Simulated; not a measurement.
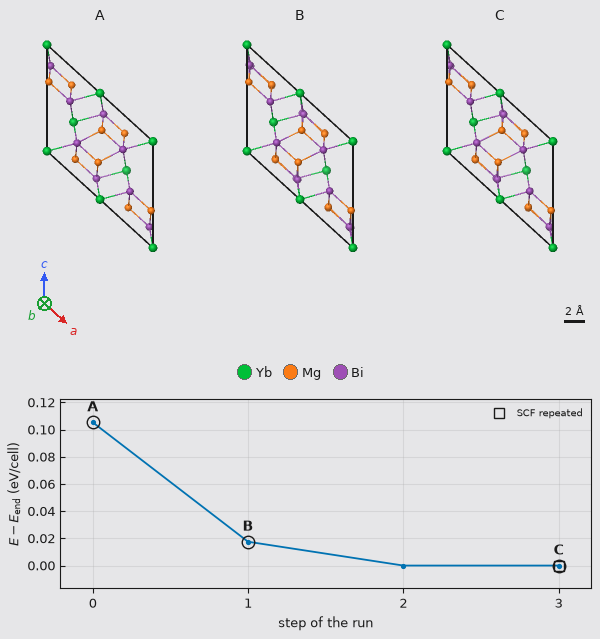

Frames of a relaxation of a defect cell of composition Yb$_{3}$Mg$_{8}$Bi$_{8}$, marked on the history of the run. The picture is a ball-and-stick view of the conventional cell (2 times the calculation's cell), seen along the b axis. Lengths and directions refer to the drawn axes.

These are results of DFT PBEsol, scalar-relativistic, plane waves, PAW, not measurements. Settings: plane-wave cutoff 420 eV; k-point mesh 3 × 3 × 3; occupations gaussian; smearing width 0.05 eV; no spin polarisation; atoms relaxed in a fixed cell; force threshold 0.03 eV/Å; at most 40 steps.

**What happens along the run?**

The largest moves, 0.12 Å, are those of Bi atoms. By element the largest moves are Bi 0.12 Å, Mg 0.07 Å. Yb stays in place. The cell stays as it was. Near-neighbour distances that change, for instance: Bi–Mg 2.981 → 3.075 Å, Bi–Yb 3.242 → 3.184 Å, Bi–Mg 2.911 → 2.965 Å, Bi–Yb 3.242 → 3.209 Å. Among the angles between lasting bonds that change: Yb–Bi–Mg 167.7° → 172.5°, Mg–Bi–Mg 108.7° → 104.5°, Mg–Bi–Mg 69.8° → 65.8°. After 2 accepted moves (3 points after the start) the energy has fallen by 0.105 eV per cell of the calculation. Largest force component: 0.39 eV/Å at the start, 0.013 eV/Å at the end. 1 step only repeated the SCF at the same geometry. From step 0 to 1: Bi atoms move most (0.16 Å), energy −87.8 meV per cell of the calculation. From step 1 to 3: Bi atoms move most (0.04 Å), energy −17.5 meV per cell of the calculation.

```json
{"step": "0", "E − E(0), meV/atom": "0.00", "largest force component, eV/Å": "0.3861", "note": ""}
{"step": "1", "E − E(0), meV/atom": "-4.62", "largest force component, eV/Å": "0.1810", "note": ""}
{"step": "2", "E − E(0), meV/atom": "-5.54", "largest force component, eV/Å": "0.0131", "note": ""}
{"step": "3", "E − E(0), meV/atom": "-5.54", "largest force component, eV/Å": "0.0131", "note": "same geometry, SCF repeated"}
```

Limits of the set-up: 4f states are treated without a Hubbard U.

Cost: the PBEsol relaxation behind this (19 atoms in its input) took 18 s (wall time) on 8 threads of AMD EPYC 9R45 (Zen 5), with a peak memory of 3.6 GiB. Command: `dft run input.yaml --threads 8 --pin off --max-ram 14336MiB --backend cpu --events-out ev --progress --plain --runs-dir out`. The host was shared, so the time is rough. The program was a development build.
